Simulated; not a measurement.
ZnO

The calculation's input:

```
crystal:
  lattice:
    - [3.2373510235, 0.0, 0.0]
    - [-1.6186755117, 2.8036282273, 0.0]
    - [0.0, 0.0, 5.2220613]
  atoms:
    - { symbol: Zn, position: [0.66666667, 0.33333333, 0.5005917] }
    - { symbol: Zn, position: [0.33333333, 0.66666667, 0.0005917] }
    - { symbol: O, position: [0.66666667, 0.33333333, 0.8797183] }
    - { symbol: O, position: [0.33333333, 0.66666667, 0.3797183] }
basis:
  ecutwfc: 420
kpoints:
  mp_grid: { grid: [12, 12, 6] }
hamiltonian:
  xc: pbesol
scf:
  occupations: { method: gaussian, width: 0.02 }
output:
  forces: true
  stress: true
  eigenvalues: true
  write_density: true
  write_potential: true
  elf: true
  volumetric_format: npy
relax:
  adjacent_minimum: "off"
  f_tol: 0.005
  max_steps: 80
  cell: { stress_tol: 0.05 }
```

Launched as:

```sh
dft run input.yaml --threads 1 --pin off --max-ram 2560MiB --backend cpu --events-out ev --progress --plain --runs-dir out
```

Below, planes, directions and counts refer to the conventional cell (a = 3.23 Å, b = 3.23 Å, c = 5.21 Å, α = 90.00°, β = 90.00°, γ = 120.00°).

The fields are those of the relaxed geometry.

Space group P6₃mc; a structure from a database of computed crystals, not necessarily the ambient phase.

Computed with an electronic-structure code, DFT PBEsol, scalar-relativistic, plane waves, PAW.

Question: What can the converged valence pseudo-density and electron localisation function tell about the bonding?

Answer: Zn–O (1.98 Å): ρ is about 0.6 e/Å³ halfway; the ELF peaks at about 0.85 in the valence shell of O, 0.6 Å from its nucleus, and is about 0.25 at the midpoint; no localised pair shows between them.

Question: Does the calculation make it a metal, or give it a gap?

Answer: It is gapped, with a Kohn–Sham gap of 0.70 eV on the k-point mesh, an upper bound to the gap of this method.

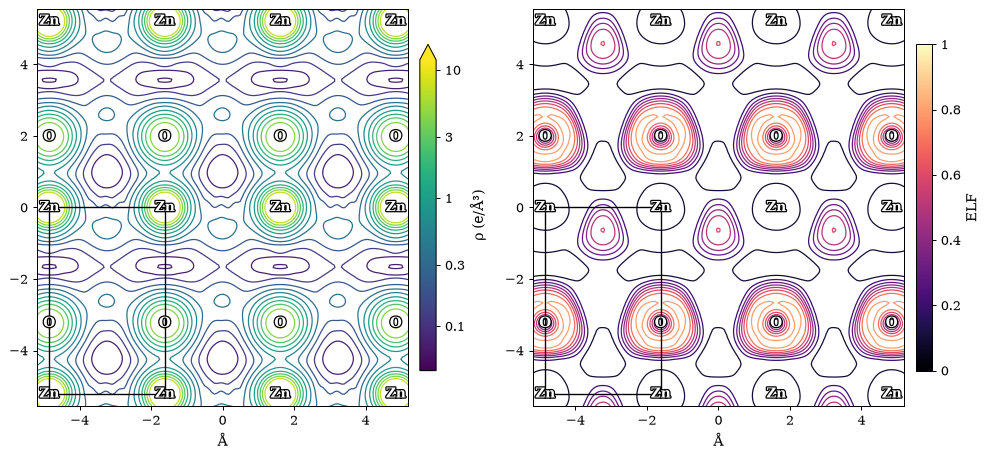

Computed valence pseudo-density and electron localisation function on the (100) plane of the conventional cell, in this order. Atoms just off the plane (Zn, 0.9 Å away and O, 0.9 Å away) can leave unmarked features too.

The density is the valence pseudo-density of a PAW calculation; it isn't the true density close to the nuclei.

A run of the PBEsol cell relaxation behind this (4 atoms in its input) needed 31 s (wall time) on one thread of Arm Neoverse V1, with a peak memory of 0.34 GiB. The host was shared with other jobs. The program was a development build.
